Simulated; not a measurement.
Geometry relaxation of AlRu (part 1 of 2)

The run: geometry relaxation of AlRu (Pm-3m, 2 atoms in the cell). Method and program: DFT PBE, scalar-relativistic, plane waves, PAW, no spin polarisation.

The structure derives from an entry of the Crystallography Open Database. It belongs to a series of runs on one base structure; here: relaxed at 3 GPa.

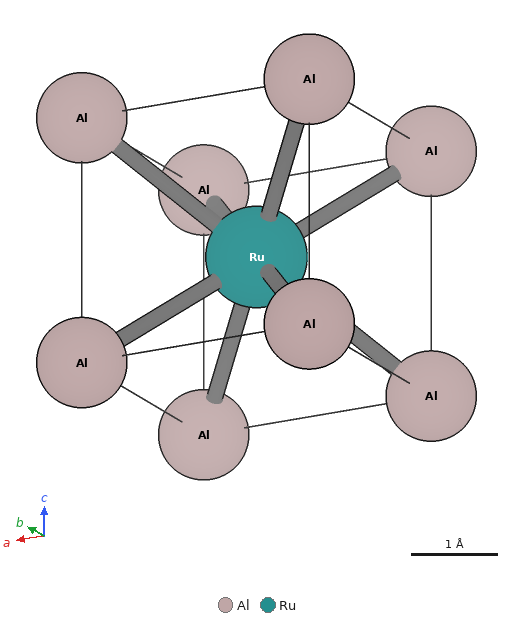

Figure 1. The structure as given in the input (ball-and-stick view of the cell of the calculation, seen at an oblique angle).

Key numbers:

- outcome: converged
- space group (tolerance 0.01 Å): Pm-3m (221)
- electrons treated: 19
- free energy: −6417.5215 eV
- Fermi energy: 16.149 eV
- gap on the k-point mesh: none (metallic)
- pressure: 3.00 GPa
- final volume: 26.78 Å³
- largest force (length of the vector) at the end: under 0.001 eV/Å
- final cell: a = 2.992 Å, b = 2.992 Å, c = 2.992 Å, α = 90.00°, β = 90.00°, γ = 90.00°
- hardware: 1 thread of AMD EPYC (Zen 3), 32 GiB of memory available, shared host
- wall time: 11 s
- peak memory: 0.41 GiB

Notes:

Results are sensitive to the k-point mesh.

Input:
```yaml
crystal:
  lattice:
    - [3.0061613449, 0.0, 0.0]
    - [0.0, 3.0061613449, 0.0]
    - [0.0, 0.0, 3.0061613449]
  atoms:
    - { symbol: Al, position: [0.0, 0.0, 0.0] }
    - { symbol: Ru, position: [0.5, 0.5, 0.5] }
basis:
  ecutwfc: 420
kpoints:
  mp_grid: { grid: [14, 14, 14] }
hamiltonian:
  xc: pbe
scf:
  occupations: { method: fermi_dirac, width: 0.15 }
output:
  forces: true
  stress: true
  eigenvalues: true
  write_density: true
  write_potential: true
  elf: true
  volumetric_format: npy
relax:
  adjacent_minimum: "off"
  f_tol: 0.001
  max_steps: 60
  cell: { stress_tol: 0.02, p_target: 3.0 }
```

Run as:
```bash
dft run input.yaml --threads 1 --pin off --max-ram 3072MiB --backend cpu --events-out ev --progress --plain --runs-dir out
```

What the program printed:
```
Engine: dft, x86_64-unknown-linux-gnu
Pseudopotentials: kind: paw
Pseudopotential: Al, paw, valence charge 3, recommended cutoff 420 eV (normal), Al.paw
Pseudopotential: Ru, paw, valence charge 16, recommended cutoff 420 eV (normal), Ru.paw
Functional definition: PBE
  parameter kappa = 0.804
  parameter beta = 0.06672455060314922
  exchange = pbe_x(kappa = kappa, mu = beta*pi^2/3)
  correlation = pbe_c(beta = beta)
Crystal: 2 atoms, lattice volume = 27.167 Å³
Basis set: ecut = 420 eV, 515 PW (Γ), exchange–correlation on 48×48×48 points (8 copies of the dense FFT grid, shifted against one another)
Bands: 14, of which v1, the nominal top of the filled ones, is band 10 counted from 1 (9 counted from 0)
Symmetry: 48 space group operations
Space group: Pm-3m (ITA 221), of the structure as read, at distance tolerance 3.0e-5 Å
k-points: 120 of 2744
Non-local potential: Al, projectors of the file, l = 0: 2, l = 1: 2, l = 2: 1
Non-local potential: Ru, projectors of the file, l = 0: 3, l = 1: 2, l = 2: 2, l = 3: 1
PAW form: soft (Blöchl's): semilocal exchange-correlation on the pseudo side does not see the compensation charge
PAW one-centre angular grid: Al, 110 points (default); XC on 64 Gauss nodes
PAW one-centre angular grid: Ru, 590 points (default); XC on 64 Gauss nodes
Initial density: superposition of atomic densities (neutral atoms: chi_scale 0, normalization atom), corrected by the library's trained network
Initial wavefunctions: pseudopotential atomic-orbital guess
Functional: x = pbe(κ = 0.804, μ = 0.2195149727645171), c = pbe(β = 0.06672455060314922)
SCF iter   1: F=—  HF=-6417.525597 eV  |F-HF|=—  |Δ(HF+E_count)|=         —  Δρ=3.45e-3  dr2=3.24e-3  ethr=1.77e-3  ⟨swp⟩=5.0  Hψ=8126  notcnv=0
preconditioner: auto → none  [metal: Δε(μ)=0.020 eV  Ē_g=8.774 eV  σ=0.150 eV  W_gap=0.03  n_scr=6 (ndim 8)  ℏωp=23.6 eV  f_vac=0.000  D(μ)=1.61/eV (n_scr^D=18)  sad-step TF]
SCF iter   2: F=—  HF=-6417.525337 eV  |F-HF|=—  |Δ(HF+E_count)|=   2.60e-4  Δρ=2.10e-3  dr2=1.41e-3  ethr=1.71e-5  ⟨swp⟩=2.3  Hψ=3015  notcnv=0
SCF iter   3: F=—  HF=-6417.525081 eV  |F-HF|=—  |Δ(HF+E_count)|=   2.56e-4  Δρ=2.67e-4  dr2=1.14e-5  ethr=7.44e-6  ⟨swp⟩=2.1  Hψ=2094  notcnv=0
SCF iter   4: F=—  HF=-6417.525059 eV  |F-HF|=—  |Δ(HF+E_count)|=   2.15e-5  Δρ=8.28e-5  dr2=7.64e-7  ethr=6.02e-8  ⟨swp⟩=2.1  Hψ=2394  notcnv=0
iter 5 did not close the SCF: its close was put off for the readings that it lacked (scf_convergence_deferred on its scf_iter line)
SCF iter   5: F=-6417.525059 eV  HF=-6417.525059 eV  |F-HF|=5.83e-10  |Δ(HF+E_count)|=   1.02e-7  Δρ=1.22e-5  dr2=8.05e-9  ethr=4.02e-9  ⟨swp⟩=2.2  Hψ=2803  notcnv=0
SCF iter   6: F=-6417.525059 eV  HF=-6417.525059 eV  |F-HF|=4.09e-11  |Δ(HF+E_count)|=  3.64e-10  Δρ=2.49e-6  dr2=3.21e-10  ethr=4.24e-11  ⟨swp⟩=4.7  Hψ=8596  notcnv=0
SCF 1 converged in 6 iterations: F = -6417.525059 eV  dr2 = 3.21e-10
  greatest PAW one-centre occupation: 0.998 electrons in one spin orbital (limit 2), on the Ru atom at site 1 (counted from 0), in its partial waves of l = 0
relax step   1: F+E_penalty+E_count = -6417.52505939 eV  Δ(F+E_penalty+E_count) = +0.000e0 eV  max|allowed force component| = 3.486e-29 eV/Å  Δτ_max = 0.0000 Å  P = -0.000 GPa  Ω = 27.167 Å³  (6 SCF iters, dr2 threshold 1.00e-7 eV, accepted)
Crystal: 2 atoms, lattice volume = 26.656 Å³
Basis set: ecut = 420 eV, 485 PW (Γ), exchange–correlation on 48×48×48 points (8 copies of the dense FFT grid, shifted against one another)
Initial density: handed on by an earlier stage of this run
Initial wavefunctions: those handed on with the density
iter 1 solved again at ethr=1.07e-5 eV; its pass at ethr=3.10e-3 eV (dr2=2.04e-3 eV) is discarded
SCF iter   1: F=—  HF=-6417.519507 eV  |F-HF|=—  |Δ(HF+E_count)|=         —  Δρ=2.22e-3  dr2=1.83e-3  ethr=1.07e-5  ⟨swp⟩=1.2  Hψ=10544  notcnv=0
preconditioner: auto → none  [metal: Δε(μ)=0.022 eV  Ē_g=8.930 eV  σ=0.150 eV  W_gap=0.04  n_scr=6 (ndim 8)  ℏωp=23.9 eV  f_vac=0.000  D(μ)=1.57/eV (n_scr^D=18)]
SCF iter   2: F=—  HF=-6417.519106 eV  |F-HF|=—  |Δ(HF+E_count)|=   4.00e-4  Δρ=7.57e-4  dr2=1.77e-4  ethr=9.66e-6  ⟨swp⟩=1.8  Hψ=2305  notcnv=0
SCF iter   3: F=—  HF=-6417.519036 eV  |F-HF|=—  |Δ(HF+E_count)|=   7.00e-5  Δρ=1.43e-4  dr2=5.87e-6  ethr=9.32e-7  ⟨swp⟩=1.8  Hψ=2215  notcnv=0
iter 4 did not close the SCF: its close was put off for the readings that it lacked (scf_convergence_deferred on its scf_iter line)
SCF iter   4: F=-6417.519035 eV  HF=-6417.519035 eV  |F-HF|=2.24e-8  |Δ(HF+E_count)|=   1.10e-6  Δρ=1.65e-5  dr2=1.63e-8  ethr=3.09e-8  ⟨swp⟩=2.2  Hψ=2293  notcnv=0
iter 5 did not close the SCF: its close was put off for the readings that it lacked (scf_convergence_deferred on its scf_iter line)
SCF iter   5: F=-6417.519035 eV  HF=-6417.519035 eV  |F-HF|=8.19e-10  |Δ(HF+E_count)|=   2.80e-8  Δρ=1.78e-6  dr2=9.00e-10  ethr=8.57e-11  ⟨swp⟩=2.3  Hψ=2742  notcnv=0
SCF iter   6: F=-6417.519035 eV  HF=-6417.519035 eV  |F-HF|=0.00e0  |Δ(HF+E_count)|=  1.93e-10  Δρ=1.72e-7  dr2=1.86e-12  ethr=4.74e-12  ⟨swp⟩=4.2  Hψ=7955  notcnv=0
SCF 2 converged in 6 iterations: F = -6417.519035 eV  dr2 = 1.86e-12
relax step   2: F+E_penalty+E_count = -6417.51903503 eV  Δ(F+E_penalty+E_count) = +6.024e-3 eV  max|allowed force component| = 1.072e-29 eV/Å  Δτ_max = 0.0000 Å  P = +3.985 GPa  Ω = 26.656 Å³  energy of the carried Pulay correction = +2.140e-4 eV  (6 SCF iters, dr2 threshold 2.00e-7 eV, accepted)
Crystal: 2 atoms, lattice volume = 26.781 Å³
iter 1 solved again at ethr=5.80e-7 eV; its pass at ethr=3.10e-3 eV (dr2=1.10e-4 eV) is discarded
SCF iter   1: F=—  HF=-6417.521727 eV  |F-HF|=—  |Δ(HF+E_count)|=         —  Δρ=5.45e-4  dr2=1.11e-4  ethr=5.80e-7  ⟨swp⟩=2.1  Hψ=9323  notcnv=0
preconditioner: auto → none  [metal: Δε(μ)=0.019 eV  Ē_g=8.904 eV  σ=0.150 eV  W_gap=0.03  n_scr=6 (ndim 8)  ℏωp=23.8 eV  f_vac=0.000  D(μ)=1.58/eV (n_scr^D=18)]
SCF iter   2: F=—  HF=-6417.521685 eV  |F-HF|=—  |Δ(HF+E_count)|=   4.18e-5  Δρ=1.86e-4  dr2=1.09e-5  ethr=5.80e-7  ⟨swp⟩=1.6  Hψ=1945  notcnv=0
SCF iter   3: F=—  HF=-6417.521682 eV  |F-HF|=—  |Δ(HF+E_count)|=   3.09e-6  Δρ=3.45e-5  dr2=3.37e-7  ethr=5.73e-8  ⟨swp⟩=1.8  Hψ=2004  notcnv=0
iter 4 did not close the SCF: its close was put off for the readings that it lacked (scf_convergence_deferred on its scf_iter line)
SCF iter   4: F=-6417.521682 eV  HF=-6417.521682 eV  |F-HF|=1.38e-9  |Δ(HF+E_count)|=   6.19e-8  Δρ=4.25e-6  dr2=1.05e-9  ethr=1.77e-9  ⟨swp⟩=2.2  Hψ=2223  notcnv=0
iter 5 did not close the SCF: its close was put off for the readings that it lacked (scf_convergence_deferred on its scf_iter line)
SCF iter   5: F=-6417.521682 eV  HF=-6417.521682 eV  |F-HF|=6.09e-11  |Δ(HF+E_count)|=   1.66e-9  Δρ=6.86e-7  dr2=7.03e-11  ethr=5.51e-12  ⟨swp⟩=2.1  Hψ=2704  notcnv=0
SCF iter   6: F=-6417.521682 eV  HF=-6417.521682 eV  |F-HF|=9.09e-13  |Δ(HF+E_count)|=  1.55e-11  Δρ=1.40e-7  dr2=6.44e-13  ethr=1.00e-12  ⟨swp⟩=3.9  Hψ=6964  notcnv=0
SCF 3 converged in 6 iterations: F = -6417.521682 eV  dr2 = 6.44e-13
relax step   3: F+E_penalty+E_count = -6417.52168162 eV  Δ(F+E_penalty+E_count) = -2.647e-3 eV  max|allowed force component| = 3.681e-30 eV/Å  Δτ_max = 0.0000 Å  P = +2.976 GPa  Ω = 26.781 Å³  energy of the carried Pulay correction = +1.615e-4 eV  (6 SCF iters, dr2 threshold 2.00e-7 eV, accepted)
Crystal: 2 atoms, lattice volume = 26.778 Å³
iter 1 solved again at ethr=3.86e-10 eV; its pass at ethr=3.10e-3 eV (dr2=7.34e-8 eV) is discarded
SCF iter   1: F=—  HF=-6417.521646 eV  |F-HF|=—  |Δ(HF+E_count)|=         —  Δρ=1.37e-5  dr2=7.28e-8  ethr=3.86e-10  ⟨swp⟩=2.1  Hψ=9100  notcnv=0
preconditioner: auto → none  [metal: Δε(μ)=0.017 eV  Ē_g=8.903 eV  σ=0.150 eV  W_gap=0.03  n_scr=6 (ndim 8)  ℏωp=23.8 eV  f_vac=0.000  D(μ)=1.58/eV (n_scr^D=18)]
SCF iter   2: F=—  HF=-6417.521628 eV  |F-HF|=—  |Δ(HF+E_count)|=   1.80e-5  Δρ=4.01e-6  dr2=4.21e-9  ethr=3.83e-10  ⟨swp⟩=2.0  Hψ=2165  notcnv=0
iter 3 did not close the SCF: its close was put off for the readings that it lacked (scf_convergence_deferred on its scf_iter line)
SCF iter   3: F=-6417.521628 eV  HF=-6417.521628 eV  |F-HF|=2.09e-10  |Δ(HF+E_count)|=   1.19e-9  Δρ=1.05e-6  dr2=2.83e-10  ethr=2.21e-11  ⟨swp⟩=1.7  Hψ=2019  notcnv=0
iter 4 did not close the SCF: its close was put off for the readings that it lacked (scf_convergence_deferred on its scf_iter line)
SCF iter   4: F=-6417.521628 eV  HF=-6417.521628 eV  |F-HF|=9.09e-13  |Δ(HF+E_count)|=  6.37e-11  Δρ=9.31e-8  dr2=6.92e-13  ethr=1.49e-12  ⟨swp⟩=2.2  Hψ=2202  notcnv=0
iter 5 did not close the SCF: its close was put off for the readings that it lacked (scf_convergence_deferred on its scf_iter line)
SCF iter   5: F=-6417.521628 eV  HF=-6417.521628 eV  |F-HF|=9.09e-13  |Δ(HF+E_count)|=  9.09e-13  Δρ=1.94e-8  dr2=3.91e-14  ethr=1.00e-12  ⟨swp⟩=1.0  Hψ=1680  notcnv=0
iter 6 did not close the SCF: its close was put off for the readings that it lacked (scf_convergence_deferred on its scf_iter line)
SCF iter   6: F=-6417.521628 eV  HF=-6417.521628 eV  |F-HF|=9.09e-13  |Δ(HF+E_count)|=  9.09e-13  Δρ=1.81e-9  dr2=3.58e-16  ethr=1.00e-12  ⟨swp⟩=1.0  Hψ=1680  notcnv=0
SCF iter   7: F=-6417.521628 eV  HF=-6417.521628 eV  |F-HF|=1.82e-12  |Δ(HF+E_count)|=    0.00e0  Δρ=1.50e-9  dr2=7.60e-17  ethr=1.00e-12  ⟨swp⟩=2.0  Hψ=4853  notcnv=0
SCF 4 converged in 7 iterations: F = -6417.521628 eV  dr2 = 7.60e-17
relax step   4: F+E_penalty+E_count = -6417.52162839 eV  Δ(F+E_penalty+E_count) = +5.322e-5 eV  max|allowed force component| = 4.220e-29 eV/Å  Δτ_max = 0.0000 Å  P = +3.000 GPa  Ω = 26.778 Å³  energy of the carried Pulay correction = +1.627e-4 eV  (7 SCF iters, accepted)
Basis set: ecut = 420 eV, 485 PW (Γ), exchange–correlation on 40×40×40 points (8 copies of the dense FFT grid, shifted against one another)
Initial wavefunctions: pseudopotential atomic-orbital guess (no wavefunctions were taken with the density)
iter 1 solved again at ethr=8.69e-9 eV; its pass at ethr=3.10e-3 eV (dr2=1.65e-6 eV) is discarded
SCF iter   1: F=—  HF=-6417.521572 eV  |F-HF|=—  |Δ(HF+E_count)|=         —  Δρ=3.33e-5  dr2=5.23e-8  ethr=8.69e-9  ⟨swp⟩=3.0  Hψ=13321  notcnv=0
SCF iter   2: F=—  HF=-6417.521467 eV  |F-HF|=—  |Δ(HF+E_count)|=   1.05e-4  Δρ=1.49e-5  dr2=1.23e-8  ethr=2.75e-10  ⟨swp⟩=2.0  Hψ=2728  notcnv=0
SCF iter   3: F=—  HF=-6417.521467 eV  |F-HF|=—  |Δ(HF+E_count)|=   5.84e-9  Δρ=5.38e-6  dr2=1.08e-9  ethr=6.47e-11  ⟨swp⟩=2.0  Hψ=2824  notcnv=0
SCF iter   4: F=—  HF=-6417.521467 eV  |F-HF|=—  |Δ(HF+E_count)|=   1.49e-9  Δρ=6.58e-7  dr2=4.40e-11  ethr=5.69e-12  ⟨swp⟩=2.2  Hψ=2329  notcnv=0
iter 5 did not close the SCF: its close was put off for the readings that it lacked (scf_convergence_deferred on its scf_iter line)
SCF iter   5: F=-6417.521467 eV  HF=-6417.521467 eV  |F-HF|=3.64e-12  |Δ(HF+E_count)|=  2.00e-11  Δρ=1.01e-7  dr2=7.34e-13  ethr=1.00e-12  ⟨swp⟩=1.0  Hψ=1680  notcnv=0
SCF iter   6: F=-6417.521467 eV  HF=-6417.521467 eV  |F-HF|=1.82e-12  |Δ(HF+E_count)|=    0.00e0  Δρ=7.07e-9  dr2=7.89e-15  ethr=1.00e-12  ⟨swp⟩=3.1  Hψ=6211  notcnv=0
SCF 5 converged in 6 iterations: F = -6417.521467 eV  dr2 = 7.89e-15
relax step   5: F+E_penalty+E_count = -6417.52146739 eV  Δ(F+E_penalty+E_count) = +1.610e-4 eV  max|allowed force component| = 2.538e-29 eV/Å  Δτ_max = 0.0000 Å  P = +2.999 GPa  Ω = 26.778 Å³  stress off target by 6.89e-4 GPa  SCF on the basis re-selected at this cell (its energy is not comparable with the rows above)  (6 SCF iters)
```
